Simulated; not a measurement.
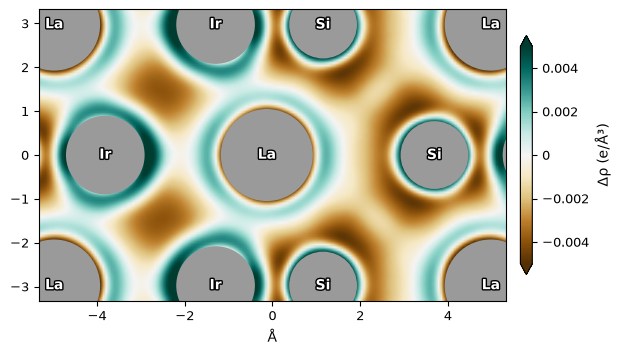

LaSi2Ir2: difference of two self-consistent densities at the same geometry, ρ(LDA) − ρ(PBE), on the (110) plane of the conventional cell. Grey discs cover the cores, where the PAW densities can't be compared. Cores are masked to 1.0 Å (La), 0.8 Å (Si) and 0.9 Å (Ir).

Space group P4/nmm. Spin-orbit coupling, left out here, splits and shifts the levels of such heavy elements, by tenths of an eV up to several eV. The cell comes from a database of computed structures, not from a measurement.

Both runs: unnamed code, scalar-relativistic, plane waves and PAW, same cutoff, k-points and PAW files (made with PBE).

**How does the change of level move the electrons?**

Against PBE, and outside the masked cores, the largest gain, 0.008 e/Å³, lies 1.0 Å from an iridium nucleus, and the largest loss, 0.005 e/Å³, lies 1.2 Å from a silicon nucleus and 1.8 Å from an iridium one.
Bader charges are La +1.53, Si +0.77 and Ir −1.85 to −1.22 e with PBE and La +1.49, Si +0.76 and Ir −1.81 to −1.19 e with LDA. Among metals such charges hang on how the charge between the atoms is shared out.
At this volume the pressure is 2 GPa with PBE and −7 GPa with LDA.

Time and hardware: of two timed runs behind this (inputs of 10 atoms), the shorter took 1.9 min of wall time and the longer 2.1 min, on 2 threads of Arm Neoverse N1. Launch command: `dft run input.yaml --threads 2 --pin off --max-ram 4096MiB --backend cpu --events-out ev --progress --plain --runs-dir out`. The hosts were shared, so the times are rough. The program was a development build.
